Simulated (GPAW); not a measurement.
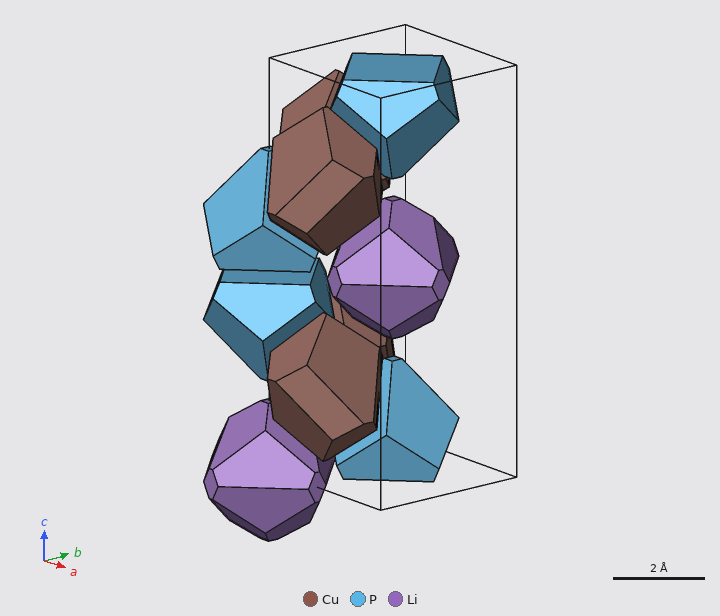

Computed Voronoi cells of the atoms in the unit cell of LiCu₂P₂ (space group I4/mmm (No. 139), a = 3.887 Å, b = 3.887 Å, c = 9.550 Å, α = 90.00°, β = 90.00°, γ = 90.00°), coloured by the element inside, shrunk a little to part them. Origin: an entry of the Crystallography Open Database, as set up for an electronic-structure calculation.

```csv
site,Wyckoff,x,y,z
Cu,4d,0.5000,0.0000,0.2500
P,4e,0.5000,0.5000,0.1120
Li,2a,0.0000,0.0000,0.0000
```

**What share of the volume falls to each element, and how large are the cells?**

Li: 18.5 Å³ per atom, 26 % of the volume; Cu: 13.7 Å³ per atom, 38 % of the volume; P: 13.1 Å³ per atom, 36 % of the volume. The partition uses no radii, so it reflects positions alone and not ionic sizes.

The PBE single point behind this (5 atoms in its input) took 7.1 min of wall time on one thread of Arm Neoverse V1. The host was shared with other jobs, which can slow a run.
